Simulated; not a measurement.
System: Ba.

Method: structures of one element relaxed from several starts, energies per atom over the lowest found; plane waves with PAW datasets, scalar-relativistic, 0 K, zero pressure, differences under 4 meV/atom not resolved, mostly without spin and no moment found where it was tried; k meshes differ from cell to cell, which blurs steps of a few meV. Level: PBE.

wave cutoff 420 eV.

The lowest cell of each common structure type is shown, the nine lowest types at most, among those that were run; symmetric cells are held by their symmetry and may be saddle points.

What does the calculation give for the energies of relaxed structures above the lowest found? The cases: beta-tin; 9R (Sm type); bcc; fcc; simple hexagonal; omega; dhcp; A15; hcp.

The lowest is bcc; among the types shown, next come hcp, fcc, 9R (Sm type) and dhcp, from 14.0 meV/atom up. In rising order: bcc (0.0); hcp (14.0), fcc (16.9), 9R (Sm type) (17.2) and dhcp (17.7), within 4 of each other; A15 (45.7); omega (52.5); beta-tin (172.7) and simple hexagonal (175.0), within 4 of each other, in meV/atom.

| structure | energy above the lowest (meV/atom) | volume per atom (Å³) |
| --- | --- | --- |
| beta-tin | 172.7 | 60.27 |
| 9R (Sm type) | 17.2 | 63.92 |
| bcc | 0.0 | 63.18 |
| fcc | 16.9 | 63.85 |
| simple hexagonal | 175.0 | 62.28 |
| omega | 52.5 | 64.01 |
| dhcp | 17.7 | 64.09 |
| A15 | 45.7 | 64.34 |
| hcp | 14.0 | 63.57 |

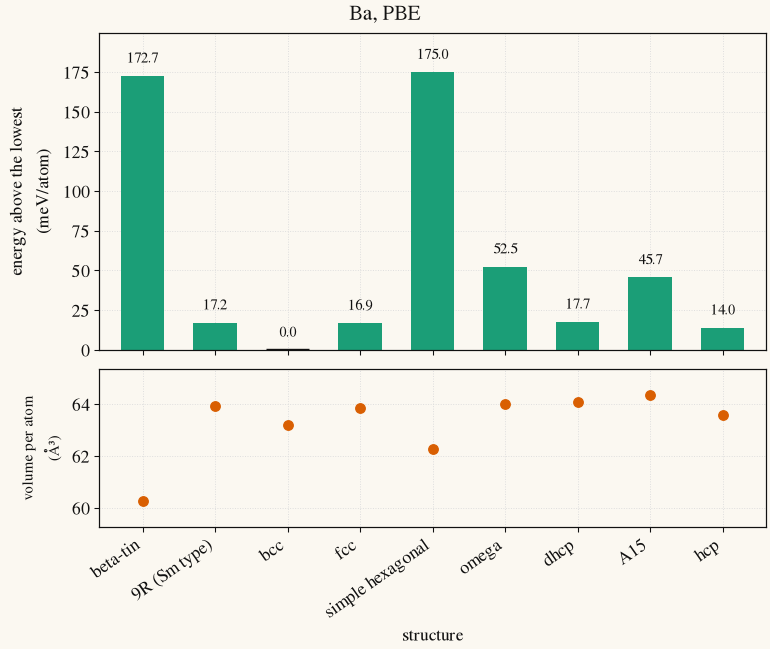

Limits of the calculation: the lowest cell of this level need not be the phase observed; 7 cells of other types, from 18 meV/atom up, lie in this range and aren't shown.

Cost: 21 timed runs behind this (PBE cell relaxation) needed 6.6 s to 17 min of wall time each (median 53 s), on 1 to 4 threads of Intel Xeon 6975P-C (Granite Rapids), where recorded. Some hosts were shared, and the program was a development build.
